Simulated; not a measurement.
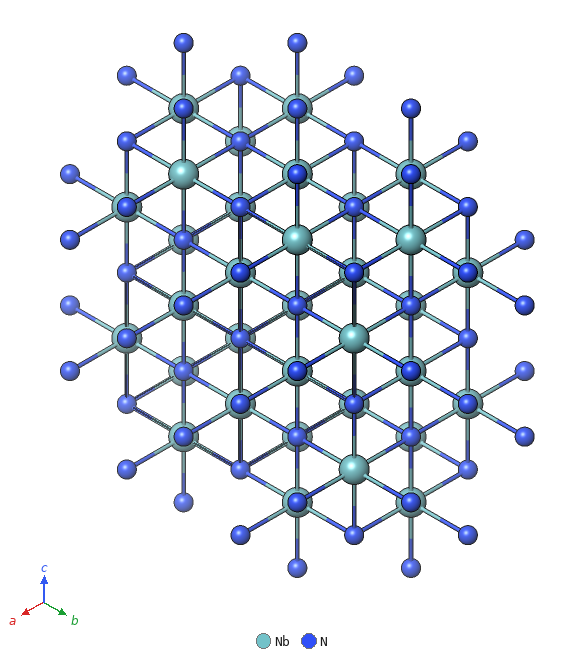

Crystal structure, ball-and-stick style, seen along [111]. The picture spans 1×2×2 cells, one conventional unit cell being drawn with solid lines. Some atoms of the next cells are drawn as well.

The cell is given by a = 4.39 Å, b = 4.39 Å, c = 4.39 Å, α = 90.00°, β = 90.00°, γ = 90.00°.

Contacts drawn as bonds: N–Nb up to 2.77 Å (cut-off distances).

The composition is NbN.

**State the lattice type.**

Face-centred cubic.

**Which atoms are bonded to Nb?**

Each Nb has six N in an octahedral arrangement at about 2.2 Å. Some metal-metal contacts may not be counted.

**What are the neighbours of N?**

Each N has six Nb in an octahedral arrangement at about 2.2 Å.

**Is the bonded network molecular, chain-like, layered or three-dimensional?**

The bonds build a three-dimensional framework.

The structure comes from a structure as deposited in the Crystallography Open Database. Earlier steps of the study, as a rule a relaxation of our own, may have changed the cell and positions, so they can lie some per cent off the listed ones. It went into a calculation with the program.

At this level of theory the run's own cell isn't at rest (compressed, at 7 GPa), so its distances can differ from those at equilibrium, the more so the softer the solid.

A run of the PBE single point behind this (2 atoms in its input) took 1.7 s of wall time on one thread of Arm Neoverse V1, with a peak memory of 0.26 GiB. The command was `dft run input.yaml --threads 1 --pin off --max-ram 2560MiB --backend cpu --events-out ev --progress --plain --runs-dir out`. The host was shared with other jobs. The program was a development build.
